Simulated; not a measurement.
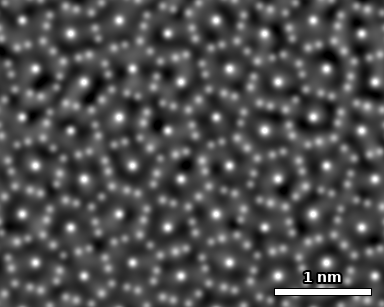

Integrated-DPC-like image of Ta (P-42_1m, No. 113). Simulated as the projected potential of neutral atoms (B = 0.5 Å²) blurred by a 0.56 Å probe, the thin-sample limit of integrated differential phase contrast. The display is stretched by a gamma of 0.8; percentages refer to the linear signal. The speckle of an amorphous layer was added. Structure used: the geometry relaxed with DFT PBE, scalar-relativistic, plane waves, PAW.

```cif
data_structure
_symmetry_space_group_name_H-M 'P 1'
_symmetry_Int_Tables_number 1
_cell_length_a 10.2460
_cell_length_b 10.2460
_cell_length_c 5.3363
_cell_angle_alpha 90.000
_cell_angle_beta 90.000
_cell_angle_gamma 90.000
_cell_volume 560.21
loop_
_atom_site_label
_atom_site_type_symbol
_atom_site_fract_x
_atom_site_fract_y
_atom_site_fract_z
_atom_site_occupancy
Ta1 Ta 0.00000 0.50000 0.24784 1
Ta2 Ta 0.50000 0.00000 0.75216 1
Ta3 Ta 0.93275 0.76098 0.24801 1
Ta4 Ta 0.76098 0.06725 0.75199 1
Ta5 Ta 0.23902 0.93275 0.75199 1
Ta6 Ta 0.06725 0.23902 0.24801 1
Ta7 Ta 0.56725 0.26098 0.75199 1
Ta8 Ta 0.43275 0.73902 0.75199 1
Ta9 Ta 0.26098 0.43275 0.24801 1
Ta10 Ta 0.73902 0.56725 0.24801 1
Ta11 Ta 0.87134 0.03467 0.25205 1
Ta12 Ta 0.03467 0.12866 0.74795 1
Ta13 Ta 0.96533 0.87134 0.74795 1
Ta14 Ta 0.12866 0.96533 0.25205 1
Ta15 Ta 0.62866 0.53467 0.74795 1
Ta16 Ta 0.37134 0.46533 0.74795 1
Ta17 Ta 0.53467 0.37134 0.25205 1
Ta18 Ta 0.46533 0.62866 0.25205 1
Ta19 Ta 0.89508 0.60492 0.74723 1
Ta20 Ta 0.60492 0.10492 0.25277 1
Ta21 Ta 0.39508 0.89508 0.25277 1
Ta22 Ta 0.10492 0.39508 0.74723 1
Ta23 Ta 0.68124 0.81876 0.00128 1
Ta24 Ta 0.81876 0.31876 0.99872 1
Ta25 Ta 0.18124 0.68124 0.99872 1
Ta26 Ta 0.31876 0.18124 0.00128 1
Ta27 Ta 0.81864 0.31864 0.50014 1
Ta28 Ta 0.31864 0.18136 0.49986 1
Ta29 Ta 0.68136 0.81864 0.49986 1
Ta30 Ta 0.18136 0.68136 0.50014 1
```

> Which beam direction gives this image, [100], [112], [101] or [001]? (Directions equivalent by symmetry count as one.)

[001]. The projected cells are 5.34 × 10.25 Å, 90° for [100]; 4.30 × 7.25 Å, 90° for [112]; 4.73 × 10.25 Å, 90° for [101]; 10.25 × 10.25 Å, 90° for [001], and the image repeats as the [001] one does.

The PBE cell relaxation behind this (30 atoms in its input) took 5.8 min (wall time) on 4 threads (processor not recorded). The program was a development build.
